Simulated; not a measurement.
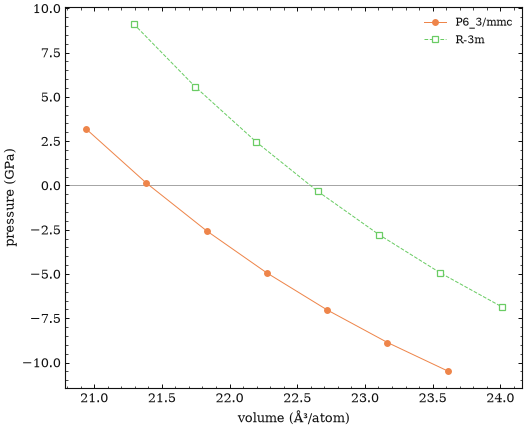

Method: all-electron LAPW DFT, no spin polarisation; energies at scaled volumes of the given cell, shape and fractions fixed, counted from the fit's minimum, third-order Birch-Murnaghan fit. Level: PBEsol.

- occupations: Fermi–Dirac
- smearing width: 0.05 eV
- potentials: all electron LAPW, scalar relativistic

Pressure against volume, with one curve for each structure, for TePt.

Settings that differ: P6_3/mmc: k mesh 7×7×5; R-3m: k mesh 8×8×8.

The fitted equilibrium volumes, smallest first, are P6_3/mmc 21.405, R-3m 22.594 Å³/atom. The fitted bulk moduli, smallest first, are R-3m 131.9, P6_3/mmc 137.3 GPa. For P6_3/mmc, the pressure falls from 3.20 GPa at volume 20.94 Å³/atom to −10.48 GPa at 23.61 Å³/atom, and changes sign near 21.41 Å³/atom. For R-3m, the pressure falls from 9.12 GPa at volume 21.29 Å³/atom to −6.85 GPa at 24.01 Å³/atom, and changes sign near 22.60 Å³/atom.

Limits of the calculation: spin-orbit coupling left out, heavy elements; shape and atomic fractions are frozen while scaling, which makes layered, chain and framework solids too stiff.

Time and hardware: of two timed runs behind this (PBEsol equation of state; inputs of 4 atoms), the shorter took 2.7 min of wall time and the longer 8.1 min, on 2 threads of Arm Neoverse V1 or Arm Neoverse V2. The hosts were shared with other jobs. The program was a development build.
